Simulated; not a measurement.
## Electronic structure of TiO2 in real space

Input

```
crystal:
  lattice:
    - [4.8024411267, 0.0, -0.0653077282]
    - [0.0, 4.8733346319, 0.0]
    - [-0.8077807013, 0.0, 4.9851487463]
  atoms:
    - { symbol: Ti, position: [0.2765147681, 0.0547718284, 0.2158392007] }
    - { symbol: Ti, position: [0.7234852319, 0.5547718284, 0.2841607993] }
    - { symbol: Ti, position: [0.7234852319, 0.9452281716, 0.7841607993] }
    - { symbol: Ti, position: [0.2765147681, 0.4452281716, 0.7158392007] }
    - { symbol: O, position: [0.0630655833, 0.322902315, 0.3526492349] }
    - { symbol: O, position: [0.9369344167, 0.822902315, 0.1473507651] }
    - { symbol: O, position: [0.9369344167, 0.677097685, 0.6473507651] }
    - { symbol: O, position: [0.0630655833, 0.177097685, 0.8526492349] }
    - { symbol: O, position: [0.4475155433, 0.7582793157, 0.4608005765] }
    - { symbol: O, position: [0.5524844567, 0.2582793157, 0.0391994235] }
    - { symbol: O, position: [0.5524844567, 0.2417206843, 0.5391994235] }
    - { symbol: O, position: [0.4475155433, 0.7417206843, 0.9608005765] }
basis:
  ecutwfc: 500
kpoints:
  mp_grid: { grid: [6, 6, 6] }
hamiltonian:
  xc: r2scan
scf:
  occupations: { method: gaussian, width: 0.02 }
output:
  forces: true
  stress: true
  eigenvalues: true
  write_density: true
  write_potential: true
  elf: true
  volumetric_format: npy
relax:
  adjacent_minimum: "off"
  f_tol: 0.005
  max_steps: 80
  cell: { stress_tol: 0.05 }
```

Run with:

```sh
dft run input.yaml --threads 8 --pin off --max-ram 22528MiB --backend cpu --events-out ev --progress --plain --runs-dir out
```

Below, planes, directions and counts refer to the conventional cell (a = 4.80 Å, b = 4.87 Å, c = 5.04 Å, α = 90.00°, β = 99.88°, γ = 90.00°).

The fields are those of the relaxed geometry.

Space group P2₁/c; computed without spin polarisation.

These are results of an electronic-structure code, DFT r2SCAN, scalar-relativistic, plane waves, PAW, not measurements.

In a PAW calculation such maps are meaningful between the atoms, not at the nuclei.

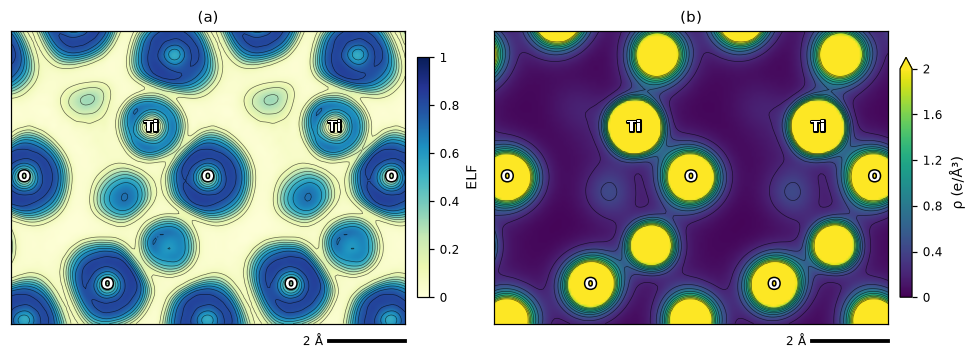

Figure 1. (a) electron localisation function; (b) valence pseudo-density on the (011̄) plane of the conventional cell.

> What does the map show?

The section cuts through Ti and O sites. Atoms just off the plane (Ti, 0.5 Å away and O, 0.3 Å away) can leave unmarked features too. Ti–O (1.99 Å): the density is about 0.67 e/Å³ at the midpoint; the ELF peaks at about 0.85 in the valence shell of O, 0.6 Å from its nucleus, and is about 0.25 at the midpoint: no localised pair shows between them. Between the atoms the lowest density in this plane is 0.03 e/Å³. The features right at Ti lie inside the PAW spheres, where the map follows smoothed inner orbitals and isn't to be read closely.

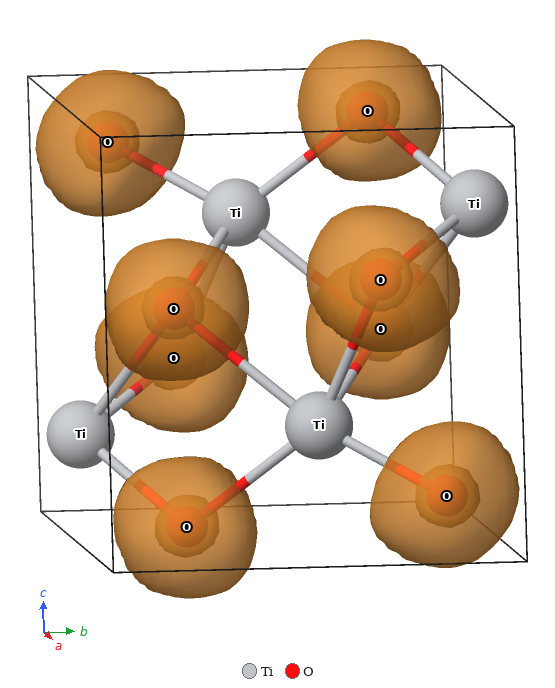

Figure 2. Isosurface of the electron localisation function at 0.7 (orange), seen slightly off an axis. Only the valence region is drawn (cores and ρ < 0.01 e/Å³ removed). Sticks mark near contacts.

> What do the ELF domains correspond to?

At this value the surface marks out eight regions wrapped around O (the valence shell of each), counted in one cell of 12 atoms. Regions shared between cells count once. Along the contacts the grid gives the following. Ti–O (1.86 Å): the ELF peaks at about 0.80 in the valence shell of O, 0.6 Å from its nucleus, and is about 0.25 at the midpoint; no shared electron pair shows on this line. Ti–O (1.97 Å): the ELF peaks at about 0.85 in the valence shell of O, 0.6 Å from its nucleus, and is about 0.20 at the midpoint: no localised pair shows between them.

> Metal or insulator at this level of theory?

It is gapped, with a Kohn–Sham gap of 2.7 eV on the k-point mesh, an upper bound to the gap of this method.

The r2SCAN cell relaxation behind this (12 atoms in its input) took 70 s (wall time) on 8 threads (processor not recorded). The program was a development build.
